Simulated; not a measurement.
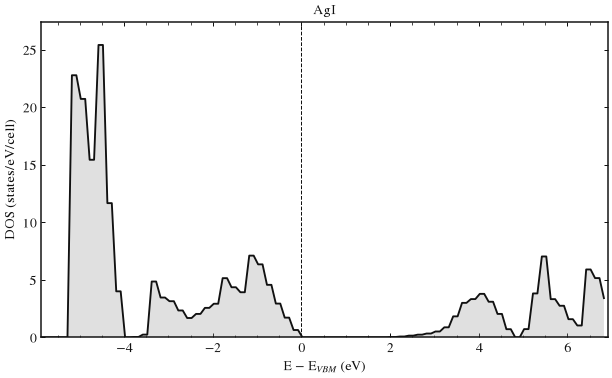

Density of states. Energies are counted from the top of the valence band.

The material is wurtzite AgI, space group P6_3mc, 4 atoms in the cell; a = 4.590 Å, c = 7.520 Å (hexagonal axes).

Computed with an electronic-structure code: PBEsol, Ag d U = 4 eV, all-electron LAPW, no spin polarisation, no spin-orbit coupling, 7×7×4 k mesh in the self-consistent step, Fermi-Dirac smearing of 0.05 eV.

Metal or insulator, going by the density of states?

Answer. There is a gap; over the k points computed it is 1.68 eV.

Where is the tallest peak of the filled states in the window?

Answer. Within the window shown, the tallest peak of the filled states lies 4.6 eV under the valence-band top, at about 25 states per eV and cell.

The density of states comes from the program's own step for it, whose mesh and broadening can differ from those of the self-consistent step. U is the effective U less J, on atomic orbitals that reach past the spheres. Spin-orbit coupling is left out, which matters for I.

Cost: the run behind this (4 atoms in its input) took 63 s of wall time on 2 threads of Intel Xeon at 2.5 GHz (Skylake/Cascade Lake). The host was shared, so the time is rough. The program was a development build.
